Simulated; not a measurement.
The calculation's input:

```
crystal:
  lattice:
    - [0.0, 5.58579629, 5.58579629]
    - [5.58579629, 0.0, 5.58579629]
    - [5.58579629, 5.58579629, 0.0]
  atoms:
    - { symbol: Cs, position: [0.75, 0.75, 0.75] }
    - { symbol: Cs, position: [0.25, 0.25, 0.25] }
    - { symbol: Tl, position: [0.5, 0.5, 0.5] }
    - { symbol: Tl, position: [0.0, 0.0, 0.0] }
    - { symbol: Cl, position: [0.76670057, 0.23329943, 0.23329943] }
    - { symbol: Cl, position: [0.23329943, 0.23329943, 0.76670057] }
    - { symbol: Cl, position: [0.23329943, 0.76670057, 0.76670057] }
    - { symbol: Cl, position: [0.23329943, 0.76670057, 0.23329943] }
    - { symbol: Cl, position: [0.76670057, 0.23329943, 0.76670057] }
    - { symbol: Cl, position: [0.76670057, 0.76670057, 0.23329943] }
total_charge: -1.0
basis:
  ecutwfc: 420
  fft_grid_basis: typed
kpoints:
  mp_grid: { grid: [4, 4, 4] }
hamiltonian:
  xc: pbe
  pseudopotentials: { kind: paw }
scf:
  occupations: { method: gaussian, width: 0.05 }
output:
  forces: true
  stress: true
  eigenvalues: true
  bader: true
  write_density: true
  volumetric_format: npy
```

Run with:

```sh
dft run input.yaml --threads 2 --pin off --max-ram 4096MiB --backend cpu --events-out ev --progress --plain --runs-dir out
```

The picture shows the conventional cell (a = 11.17 Å, b = 11.17 Å, c = 11.17 Å, α = 90.00°, β = 90.00°, γ = 90.00°).

Space group Fm-3m. The cell comes from a database of computed structures, not from a measurement.

Method: DFT PBE, scalar-relativistic, plane waves, PAW.

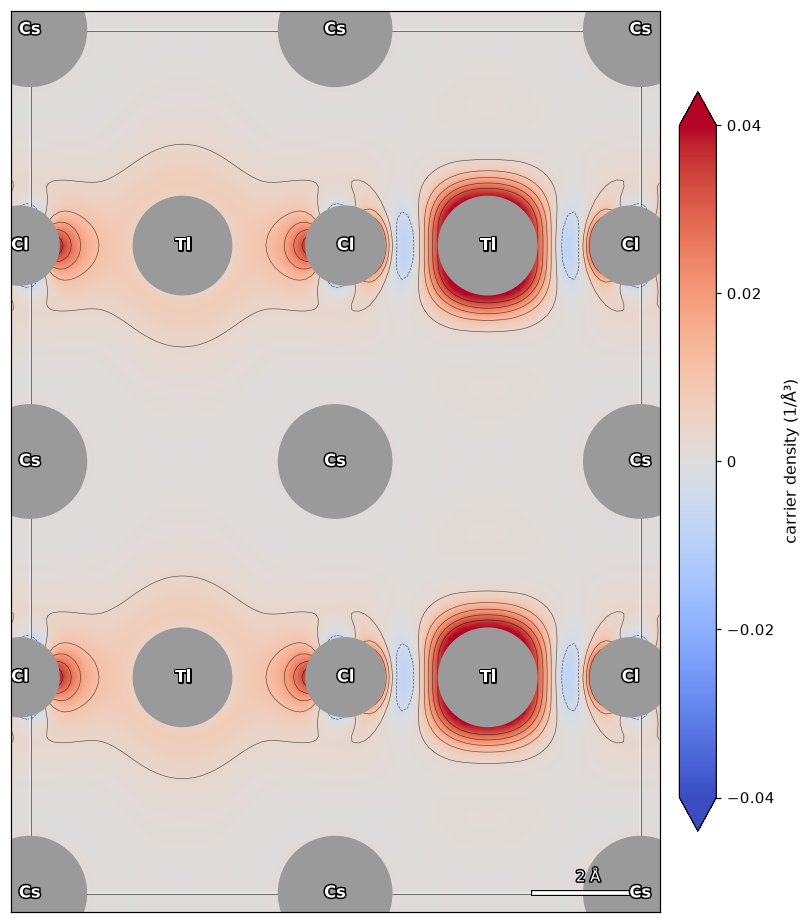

CsTlCl₃. Where the extra electron sits when 1 electron is added to the 10-atom cell of the calculation (uniform compensating background, atoms fixed); the change of density for each carrier, counted positive where the carrier is: a map on the (110) plane of the conventional cell, with grey discs over the atomic cores. Cores are masked to 1.0 Å (Cs), 0.9 Å (Tl) and 0.7 Å (Cl).

The plotted fields are those of the smooth pseudo-waves, so they aren't physical inside the PAW spheres.

Where does the doped charge go?

Summed over atomic cells sized by the Bader volumes, the added electron divides as Cl about 65 %, Tl about 30 % and Cs about 10 %; the most favoured element is Tl, which fills 15 % of the volume.
- Over the whole cell, outside the cores, it is densest at the edge of the masked core of Tl.
- Screening moves a further 0.1 e the other way for each carrier.
- These are shares of the net change, screening included; the states that take the carrier can be more concentrated.
- This is very heavy doping, far beyond the dilute limit.

Timing: of two timed runs behind this (inputs of 10 atoms), the shorter took 48 s of wall time and the longer 51 s, on 2 threads of Arm Neoverse N1. The hosts were shared with other jobs. The program was a development build.
